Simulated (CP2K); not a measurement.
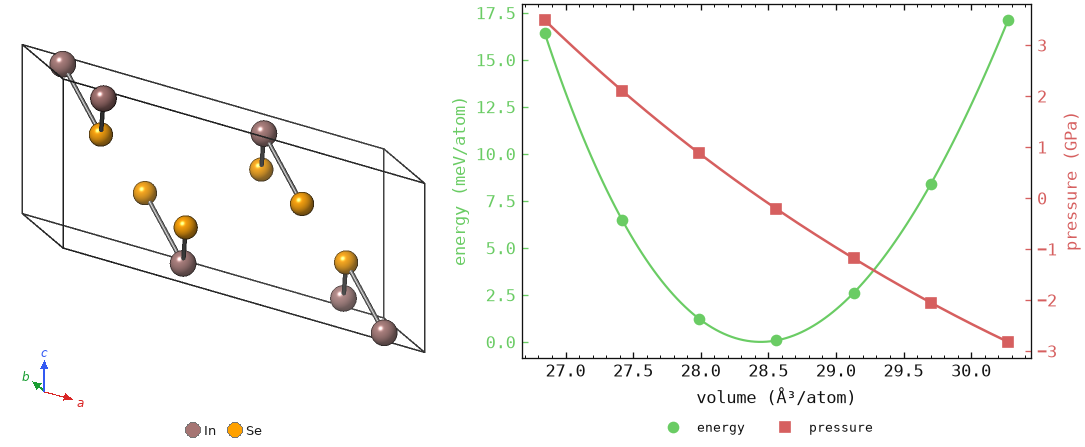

Figure. Energy and pressure against volume for InSe, space group C2/m (No. 12). The conventional cell is drawn beside the plot.

A third-order Birch–Murnaghan fit gives V0 = 28.44 Å³/atom, B0 = 52.5 GPa and B′ = 4.8. The energy is 16.42 meV/atom at volume 26.85 Å³/atom and 17.11 meV/atom at 30.27 Å³/atom; the lowest computed point is at volume 28.56 Å³/atom (0.08 meV/atom), in a single well. The pressure falls from 3.49 GPa at volume 26.85 Å³/atom to −2.82 GPa at 30.27 Å³/atom, and changes sign near 28.45 Å³/atom.

Calculation (CP2K 2026.2): DFT in Gaussian orbitals with a plane-wave density, no spin polarisation; energies at scaled volumes of the given cell, shape and fractions fixed, counted from the fit's minimum, third-order Birch-Murnaghan fit. Level: PBEsol.

- k mesh: 7×7×6
- occupations: Fermi–Dirac
- smearing width: 0.05 eV
- potentials: GTH PBE with UZH TZVP basis
- density cutoff: 6123 eV
- program settings: ngrids 4, basis sets In TZVP-MOLOPT-PBE-GTH-q13, basis sets Se TZVP-MOLOPT-PBE-GTH-q6, cutoff ry 450 Ry, rel cutoff ry 60 Ry

Structure:
```yaml
crystal:
  lattice:
    - [6.17806, 0.00000, 0.00000]
    - [4.81142, 3.87539, 0.00000]
    - [-1.62514, -0.57310, 4.77135]
  atoms:
    - { symbol: In, position: [0.88820, 0.88820, 0.04684] }
    - { symbol: In, position: [0.11180, 0.11180, 0.95316] }
    - { symbol: Se, position: [0.66093, 0.66093, 0.66896] }
    - { symbol: Se, position: [0.33907, 0.33907, 0.33104] }
```

Keep in mind: the atomic fractions, and in a volume scan the shape, are frozen while scaling, which makes layered, chain and framework solids too stiff.

The PBEsol equation of state behind this (4 atoms in its input) took 4.7 min (wall time) on 3 threads of Arm Neoverse V2. The host was shared, so the time is rough.
